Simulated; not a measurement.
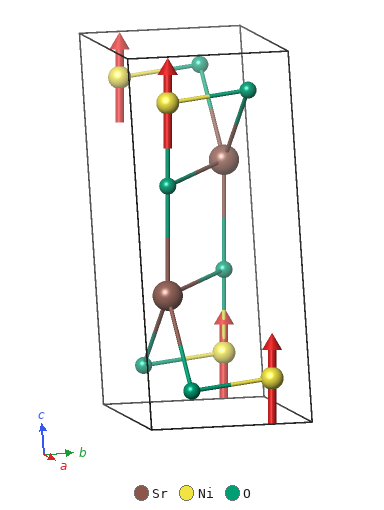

Shown here is a ball-and-stick view of the crystal, taken slightly off an axis. One cell (the run's own, in a reduced setting) is framed, with atoms on its boundary repeated. Arrows are the site magnetic moments above 0.25 μB (those induced on non-metal atoms are left out); longer means larger, and red and blue are up and down (without spin-orbit coupling the axis itself is arbitrary).

This is the state reached for SrNiO₂. All computed values are from the program, DFT PBE, scalar-relativistic, plane waves, PAW. Settings: E_cut = 420 eV, k-points about 0.17 Å⁻¹ apart, Gaussian smearing of 0.1 eV, collinear spins.

Read the magnetic state from the picture.

Ferromagnetic (within this cell). Site moments: 2 Ni +0.4 μB. The net spin moment of the whole cell is 0.9 μB.

It goes back to a structure as deposited in the Crystallography Open Database. Atoms and cell were optimised with the program, DFT PBE, scalar-relativistic, plane waves, PAW.

Timing: the PBE cell relaxation behind this (8 atoms in its input) took 22 min on one thread of Arm Neoverse V1, with a peak memory of 1.4 GiB. The host was shared with other jobs. The program was a development build.
